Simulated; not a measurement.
```
CELL_PARAMETERS angstrom
4.03351 0.00000 0.00000
0.00000 4.03351 0.00000
0.00000 0.00000 4.03351
ATOMIC_POSITIONS crystal
Ti 0.50000 0.50000 0.00000
Ti 0.00000 0.50000 0.50000
Ti 0.50000 0.00000 0.50000
O 0.00000 0.50000 0.00000
O 0.50000 0.00000 0.00000
O 0.00000 0.00000 0.50000
```

Space group Pm-3m; a cell that goes back to a database of computed crystals (as listed there, or changed since), not necessarily the ambient phase; computed without spin polarisation.

Computed with an electronic-structure code, DFT PBEsol, scalar-relativistic, plane waves, PAW.

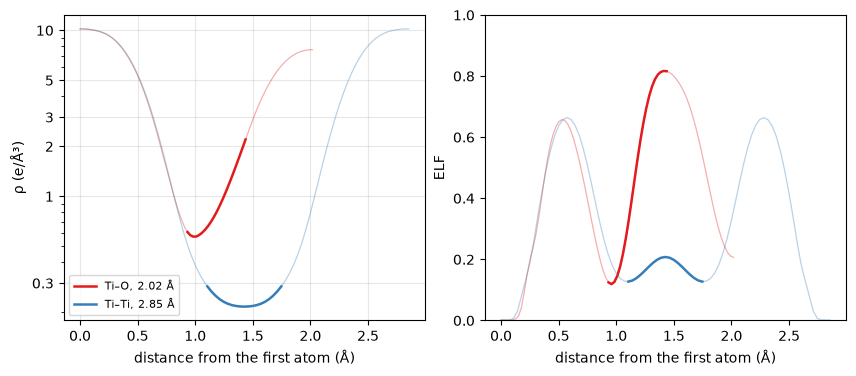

TiO. Valence pseudo-density and electron localisation function along straight lines between neighbouring atoms. Thin, pale parts lie inside the atomic spheres.

In a PAW calculation such maps are meaningful between the atoms, not at the nuclei.

Question: Compare the contacts.

Answer: Ti–O (2.02 Å): ρ is about 0.57 e/Å³ halfway; the ELF peaks at about 0.80 in the valence shell of O, 0.6 Å from its nucleus, and is about 0.15 at the midpoint: no shared electron pair shows on this line.
Ti–Ti (2.85 Å): ρ is about 0.22 e/Å³ halfway; the ELF is about 0.20 at the midpoint; no localised pair shows between them.

Time and hardware: a run of the calculation behind this (6 atoms in its input, 3 SCF iterations) took 37 s of wall time on one thread of Intel Xeon 6975P-C (Granite Rapids), with a peak memory of 0.48 GiB. The host was shared with other jobs. The program was a development build.
